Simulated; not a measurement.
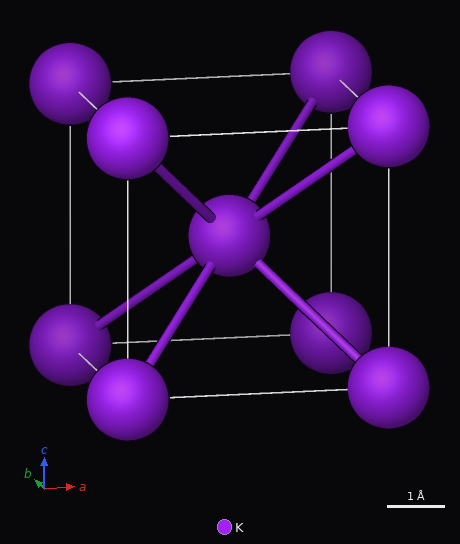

Reference structure: a symmetric starting cell of K (made from another compound by putting K in place of Li). The picture is a ball-and-stick view of the conventional cell (2 times the calculation's cell), seen slightly off an axis. Lengths and directions refer to the drawn axes.

Computed with DFT PBE, scalar-relativistic, plane waves, PAW. Settings: plane-wave cutoff 420 eV; k-point mesh 12 × 12 × 12; occupations gaussian; smearing width 0.1 eV; no spin polarisation.

The variant: All lengths are scaled by +0.6 % (volume +1.8 %), the atoms keeping their fractional coordinates. No relaxation follows. The starting cell wasn't computed here and needn't be at equilibrium, so the pressure needn't be due to the change alone.

The input:
```yaml
crystal:
  lattice:
    - [-2.379685957, 2.379685957, 2.379685957]
    - [2.379685957, -2.379685957, 2.379685957]
    - [2.379685957, 2.379685957, -2.379685957]
  atoms:
    - { symbol: K, position: [0.0, 0.0, 0.0] }
basis:
  ecutwfc: 420
kpoints:
  mp_grid: { grid: [12, 12, 12] }
hamiltonian:
  xc: pbe
scf:
  occupations: { method: gaussian, width: 0.1 }
output:
  forces: true
  stress: true
  eigenvalues: true
```

What is the effect?

Answer. Some distances before and after: K–K 4.097 → 4.122 Å. The space group stays Im-3m (No. 229). The pressure is 2.0 GPa (not all of it need come from the change, since the unchanged cell can be under pressure at this level too). All forces vanish by symmetry.

The PBE single point behind this took 1.8 s of wall time on one thread (processor not recorded). The program was a development build.
